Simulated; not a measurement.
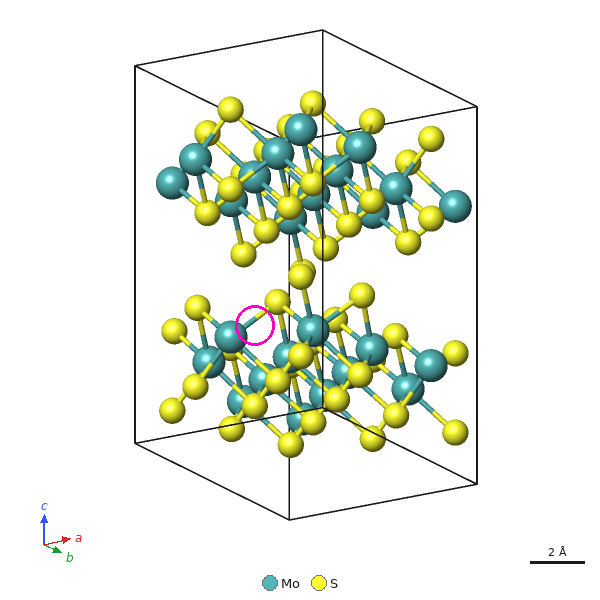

Drawn in the ball-and-stick manner and seen from a general direction. The lines enclose the supercell; boundary atoms appear with their images. The host is MoS2, in a cell of 66 sites, and the cell carries a charge of -1. A ring marks the defect's site.

> Identify the point defect.

A sulfur vacancy. Around the empty site lie three Mo at about 2.4 Å.

The calculation used DFT PBE, scalar-relativistic, plane waves, PAW, with plane waves to 420 eV, a 2×2×2 grid in reciprocal space, Gaussian smearing of 0.01 eV, collinear spins.

> Is the defect magnetic?

Yes, a net moment of 1.0 μB per cell in this solution.

The atoms were relaxed in the host's cell with the program, DFT PBE, scalar-relativistic, plane waves, PAW.

Timing: the PBE relaxation behind this (65 atoms in its input) took 6.9 min (wall time) on 8 threads of Intel Xeon 6975P-C (Granite Rapids), with a peak memory of 16 GiB. The machine was shared, so the time is rough. The program was a development build.
